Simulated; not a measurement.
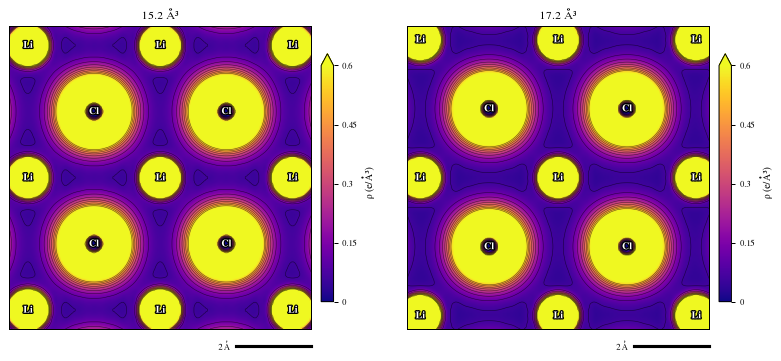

LiCl. The valence electron density of cells scaled evenly to different volumes (given per atom above each panel), on the (011) plane of each (indices in the axes of the cell below), at one length scale and on one colour scale.

Level of theory: DFT r2SCAN, scalar-relativistic, plane waves, PAW.

The largest cell:

```
CELL_PARAMETERS angstrom
0.00000 2.58151 2.58151
2.58151 0.00000 2.58151
2.58151 2.58151 0.00000
ATOMIC_POSITIONS crystal
Li 0.00000 0.00000 0.00000
Cl 0.50000 0.50000 0.50000
```

| volume (Å³/atom) | Li–Cl contact in the plane (Å) | ρ at its midpoint (e/Å³) | pressure (GPa) | gap on the mesh (eV) | 
| --- | --- | --- | --- | --- |
| 15.20 | 2.477 | 0.256 | 4.0 | 7.64 | 
| 16.70 | 2.556 | ? | ? | ? | 
| 17.20 | 2.582 | 0.210 | −1.0 | 7.11 | 

> Estimate the missing row, and compare with the calculation.

Over the known rows ln ρ falls by 1.89 per Å of Li–Cl distance (the line through the two), which gives 0.221 e/Å³ at 2.556 Å; the calculation gives 0.221 e/Å³. For the pressure, a straight line in volume between the neighbouring rows gives 0.2 GPa; the calculation gives 0.0. For the gap on the mesh, a straight line in volume between the neighbouring rows gives 7.24 eV; the calculation gives 7.29.

Wall-clock times with 2 atoms in the input: r2SCAN single point (2 runs), 1.9 to 11 s each on one thread; r2SCAN cell relaxation, 8.2 s on 2 threads. They ran on various Arm Neoverse and Intel Xeon processors. The times give a sense of scale, and aren't a controlled comparison. The hosts were shared with other jobs. The program was a development build.
